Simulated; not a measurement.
System: AlCo.

Input file:

```
crystal:
  lattice:
    - [2.81940321, 0.0, 0.0]
    - [0.0, 2.81940321, 0.0]
    - [0.0, 0.0, 2.81940321]
  atoms:
    - { symbol: Al, position: [0.0, 0.0, 0.0] }
    - { symbol: Co, position: [0.5, 0.5, 0.5] }
basis:
  ecutwfc: 420
kpoints:
  mp_grid: { grid: [14, 14, 14] }
hamiltonian:
  xc: pbesol
scf:
  occupations: { method: gaussian, width: 0.1 }
output:
  forces: true
  stress: true
  eigenvalues: true
  write_density: true
  write_potential: true
  elf: true
  volumetric_format: npy
relax:
  adjacent_minimum: "off"
  f_tol: 0.005
  max_steps: 80
  cell: { stress_tol: 0.05 }
```

Command:

```sh
dft run input.yaml --threads 2 --pin off --max-ram 5120MiB --backend cpu --events-out ev --progress --plain --runs-dir out
```

Below, planes, directions and counts refer to the conventional cell (a = 2.82 Å, b = 2.82 Å, c = 2.82 Å, α = 90.00°, β = 90.00°, γ = 90.00°).

Space group Pm-3m; a cell that goes back to a database of computed crystals (as listed there, or changed since), not necessarily the ambient phase; computed without spin polarisation.

Computed with DFT PBEsol, scalar-relativistic, plane waves, PAW.

Question: What will maps of the valence pseudo-density and electron localisation function show?

Answer: Al–Co (2.44 Å): the density is about 0.33 e/Å³ at the midpoint; the ELF is about 0.40 at the midpoint.

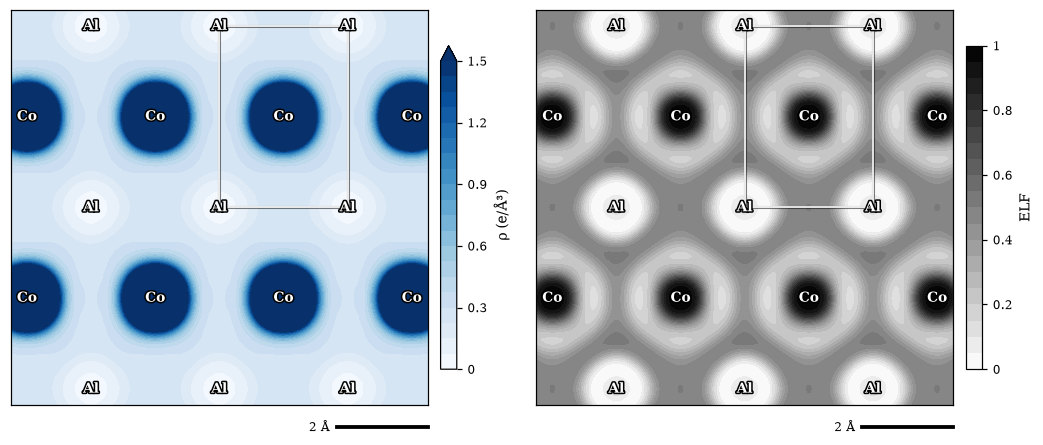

Computed valence pseudo-density and electron localisation function on the (101̄) plane of the conventional cell, in this order. 

The density is the valence pseudo-density of a PAW calculation; it isn't the true density close to the nuclei.
